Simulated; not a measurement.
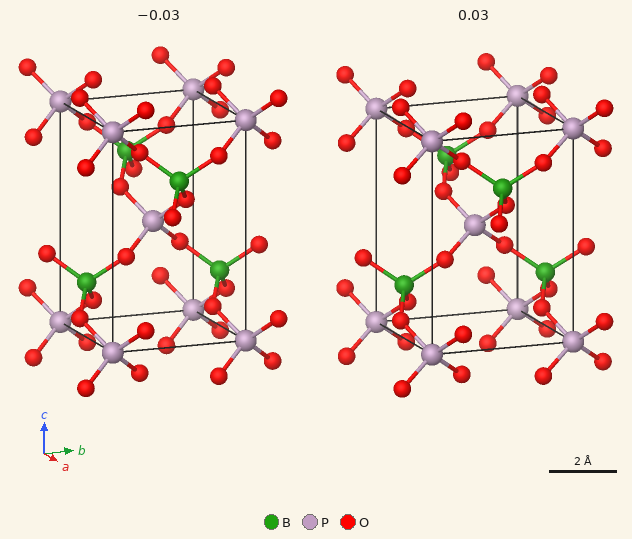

Solid BPO4 (set up in I-4), under biaxial strain in the a–b plane (c and atoms relaxed), with energies (extrapolated to zero smearing) counted from the relaxed crystal, which is the row at zero. The picture shows the first and the last member. The picture is a ball-and-stick view of the cell of the calculation, seen slightly off an axis.

Computed with an electronic-structure code: DFT PBE, scalar-relativistic, plane waves, PAW. (plane-wave cutoff 420 eV; k-point mesh 6 × 6 × 4; occupations gaussian; smearing width 0.02 eV; no spin polarisation; force threshold 0.008 eV/Å)

```json
{"strain": "−0.03", "energy (meV/atom)": "5.48", "a (Å)": "4.302", "c (Å)": "6.822", "band gap (eV)": "7.34"}
{"strain": "−0.02", "energy (meV/atom)": "2.43", "a (Å)": "4.347", "c (Å)": "6.783", "band gap (eV)": "7.31"}
{"strain": "−0.01", "energy (meV/atom)": "?", "a (Å)": "?", "c (Å)": "?", "band gap (eV)": "?"}
{"strain": "0.0", "energy (meV/atom)": "0.00", "a (Å)": "4.436", "c (Å)": "6.708", "band gap (eV)": "7.26"}
{"strain": "0.01", "energy (meV/atom)": "0.61", "a (Å)": "4.480", "c (Å)": "6.671", "band gap (eV)": "7.23"}
{"strain": "0.02", "energy (meV/atom)": "2.39", "a (Å)": "4.524", "c (Å)": "6.635", "band gap (eV)": "7.16"}
{"strain": "0.03", "energy (meV/atom)": "5.37", "a (Å)": "4.569", "c (Å)": "6.600", "band gap (eV)": "7.09"}
```

> Fill in the missing row.

A parabola through three neighbouring rows (−0.03, −0.02, 0.0) gives, with Lagrange weights, (−0.3333)(5.48) + (1.0000)(2.43) + (0.3333)(0.00) = 0.60 meV/atom. The calculation gives 0.65 meV/atom (a = 4.391 Å, c = 6.745 Å). The estimate is 0.05 meV/atom too low. For the gap a parabola through the rows −0.03, −0.02, 0.0 gives 7.28 eV, and the calculation 7.29 eV (semilocal gaps, lower than measured ones as a rule). From the first member to the last: B–O 1.471 → 1.476 Å.

The whole series:

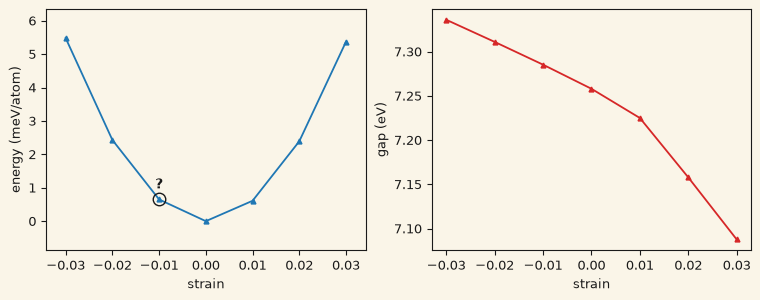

Wall-clock times with 12 atoms in the input, where recorded: PBE single point, 14 s on one thread of Intel Xeon Platinum 8488C (Sapphire Rapids); PBE cell relaxation (6 runs), 61 to 88 s each on one thread of Intel Xeon 6975P-C (Granite Rapids). Launch command: `dft run input.yaml --threads 1 --pin off --max-ram 2560MiB --backend cpu --events-out ev --progress --plain --runs-dir out`. The times give a sense of scale, and aren't a controlled comparison. The hosts were shared with other jobs. The program was a development build.
